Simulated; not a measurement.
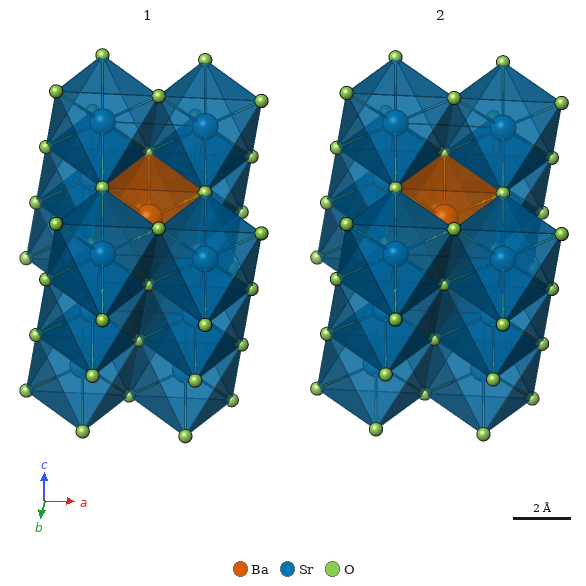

Two geometries of a crystal of BaSrO₂ (set up in P4/mmm): one is the relaxed structure, the other was perturbed away from it. Style: polyhedral. Shown: the cell of the calculation, repeated 1 × 2 × 1 with one cell outlined, from a free direction.

Method: DFT PBE, scalar-relativistic, plane waves, PAW. Settings: plane-wave cutoff 420 eV; k-point mesh 8 × 8 × 6; occupations gaussian; smearing width 0.02 eV; no spin polarisation.

### Which is the distorted one, and what does the distortion cost?

Structure 1 is the perturbed one. Uniaxial strain along a, −4.5 %, is applied. The b and c axes and the atoms are relaxed. Energy change: +14.3 meV per atom. The pressure goes from 0.0 to 1.7 GPa. The principal stresses (compression positive) are 5.2 GPa along a and none across it. The volume changes by −2.2 %, with a 3.822 → 3.650 Å (−4.5 %), b 3.822 → 3.876 Å (+1.4 %), c 5.399 → 5.453 Å (+1.0 %). The atoms keep their places relative to the cell (all moves are under 0.005 Å). Some distances before and after: Ba–O 2.702 → 2.662 to 2.726 Å, O–Sr 2.702 → 2.662 to 2.726 Å. The space group (tolerance 0.01 Å) goes from P4/mmm (No. 123) to Pmmm (No. 47).

Wall-clock times with 4 atoms in the input, where recorded: PBE single point, 6.5 s; PBE cell relaxation, 59 s. They ran on one thread of Arm Neoverse V1. Launch command: `dft run input.yaml --threads 1 --pin off --max-ram 2560MiB --backend cpu --events-out ev --progress --plain --runs-dir out`. This isn't a like-for-like benchmark. The hosts were shared with other jobs. The program was a development build.
